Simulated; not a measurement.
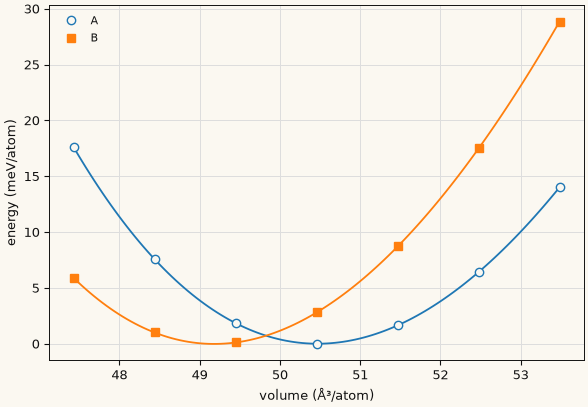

The figure compares two calculations of the energy against volume, each curve from its own zero. The first is for SnSe, space group P4/nmm (No. 129).

The cell holds 4 atoms.

Calculation: all-electron LAPW DFT, no spin polarisation; energies at scaled volumes of the given cell, shape and fractions fixed, counted from the fit's minimum, third-order Birch-Murnaghan fit. Level: PBEsol.

k mesh 6×6×3; occupations Fermi–Dirac; smearing width 0.05 eV; potentials all electron LAPW, scalar relativistic; program settings basis error eV/atom 0.002.

In the second, the level changes from PBEsol to r2SCAN.

Which of A and B is the second calculation, and what did the change do?

A. The equilibrium volume rises from 49.18 to 50.47 Å³/atom (+2.6 %) and the bulk modulus falls from 28.5 to 27.6 GPa (−3.2 %).

For both, limits of the calculation: the atomic fractions, and in a volume scan the shape, are frozen while scaling, which makes layered, chain and framework solids too stiff.

V0 and the bulk modulus come from third-order Birch–Murnaghan fits.

Wall times with 4 atoms in the input: r2SCAN equation of state, 3 min on 2 threads of Arm Neoverse V2; PBEsol equation of state, 3.4 min on 2 threads of Arm Neoverse V1. This isn't a like-for-like benchmark. The hosts were shared, so the times are rough. The program was a development build.
